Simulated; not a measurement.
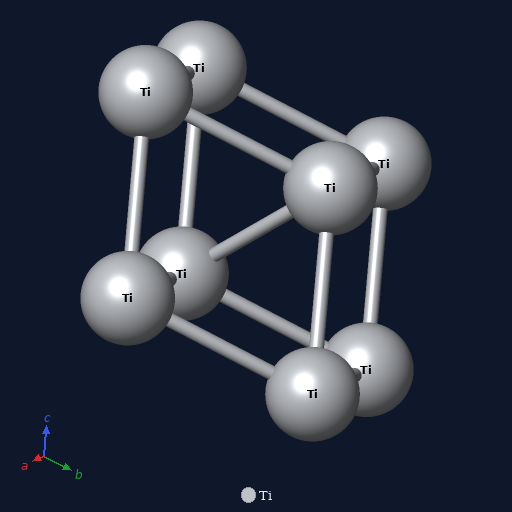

System: Ti, space group Im-3m (No. 229). The picture shows the cell.

The given structure:
```xyz
1
Lattice="-1.6410 1.6410 1.6410 1.6410 -1.6410 1.6410 1.6410 1.6410 -1.6410" Properties=species:S:1:pos:R:3 pbc="T T T"
Ti    0.0000    0.0000    0.0000
```

Calculation: homogeneous strain of a crystal along one Voigt pattern with engineering shear, fractional coordinates fixed, by plane-wave density functional theory with PAW datasets, free energies less that of the undisturbed cell; scalar-relativistic. Level: PBEsol, no spin polarisation.

| setting | value |
| --- | --- |
| wave cutoff | 420 eV |
| k mesh | 20×20×20 |
| occupations | Gaussian |
| smearing width | 0.15 eV |
| k shift | (0, 0, 0) (mesh steps) |
| start | as given |
| strain pattern | (1, 1, 0, 0, 0, 0) (xx yy zz yz xz xy with engineering shear) |

Describe the result: the energy change and tensile stress summed over the strain pattern against strain. The strain takes the values −0.0600, −0.0450, −0.0300, −0.0150, 0.0000, 0.0150, 0.0300, 0.0450, 0.0525, 0.0600.

The energy falls towards negative values, so the start isn't a stationary minimum along this path. The energy change is −6 meV/atom at strain −0.0600 and 149 meV/atom at 0.0600; the lowest computed point is at strain −0.0300 (−25 meV/atom). The tensile stress summed over the strain pattern rises from −14.1 GPa at strain −0.0600 to 28.7 GPa at 0.0600, and changes sign near −0.033. The slope of tensile stress is 340 GPa.

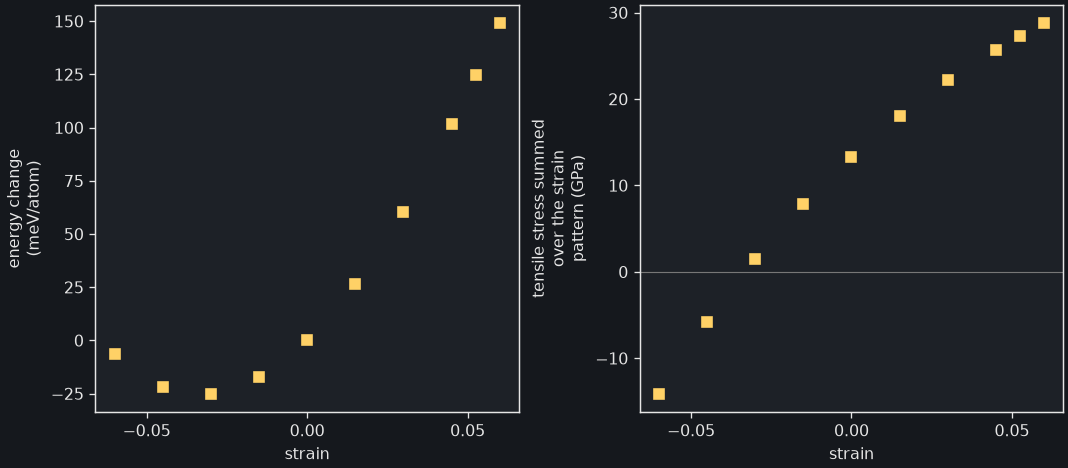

Keep in mind: reference crystal is not relaxed.

Run times: 10 of the runs behind this (PBEsol single point) needed 1.9 to 5.2 s of wall time each (median 2.1 s), on one thread of AMD EPYC 9R45 (Zen 5) or Intel Xeon Platinum 8259CL (Skylake/Cascade Lake). Launch command: `dft run input.yaml --threads 1 --pin off --max-ram 2560MiB --backend cpu --events-out ev --progress --plain --runs-dir out`. The hosts were shared, so the times are rough. The program was a development build.
